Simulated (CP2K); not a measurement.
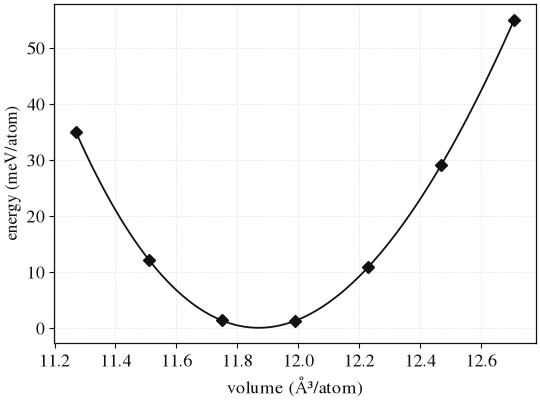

The figure shows the energy against volume.

Computed with CP2K 2026.2: DFT in Gaussian orbitals with a plane-wave density, no spin polarisation; energies at scaled volumes of the given cell, shape and fractions fixed, counted from the fit's minimum, third-order Birch-Murnaghan fit. Level: PBEsol.

For which of these solids was it computed?
A. Au, Fm-3m (No. 225)
B. InRh, Pm-3m (No. 221)
C. Mo₂N, R-3m (No. 166)

Answer. C, Mo₂N: energy from 1.24 meV/atom to 54.99 meV/atom, V0 11.87 Å³/atom, B0 336 GPa. The others give: InRh, energy from 0.60 meV/atom to 46.91 meV/atom, V0 16.46 Å³/atom, B0 173 GPa; Au, energy from 0 meV/atom to 123 meV/atom, V0 17.64 Å³/atom, B0 170 GPa.

For Au, limits of the calculation: spin-orbit coupling left out, heavy elements.

For Mo₂N, limits of the calculation: the atomic fractions, and in a volume scan the shape, are frozen while scaling, which makes layered, chain and framework solids too stiff.

Timing: 3 timed runs behind this (PBEsol equation of state) needed 10 to 35 min of wall time each, on one thread of Arm Neoverse V2. The hosts were shared with other jobs, which can slow a run.
